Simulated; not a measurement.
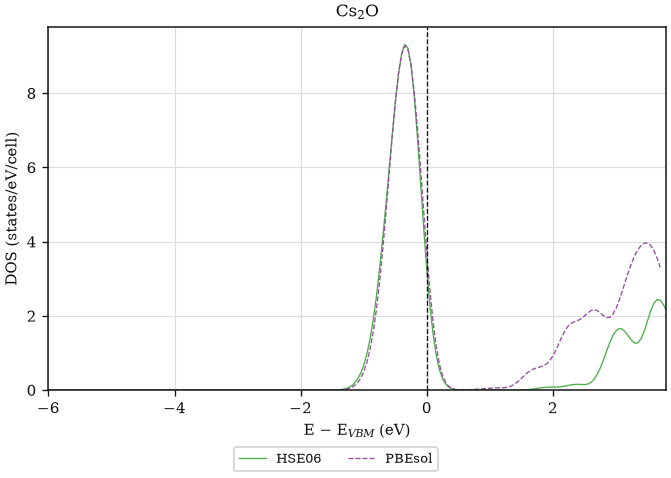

Total densities of states of Cs₂O, space group R-3m (No. 166), 3 atoms in the cell, by two methods on the same cell. The curves are built from the levels of the k mesh with Gaussians 0.4 eV wide, which also blur the band edges. Each is counted from its own valence-band top.

How do the methods compare?

Answer. HSE06 gives a gap of 1.92 eV and PBEsol gives a gap of 0.91 eV.

The meshes differ, so part of the difference in shape comes from the coarser one.

Settings. HSE06: DFT, HSE06, plane waves, PAW, no spin polarisation, 4×4×4 k mesh, 420 eV cutoff. PBEsol: DFT, PBEsol, plane waves, PAW, no spin polarisation, 6×6×6 k mesh, 420 eV cutoff.

Time and hardware: of two timed runs behind this (inputs of 3 atoms), the shorter needed 1.4 s of wall time and the longer 18 s, on 4 threads of Arm Neoverse V1. The hosts were shared, and the program was a development build.
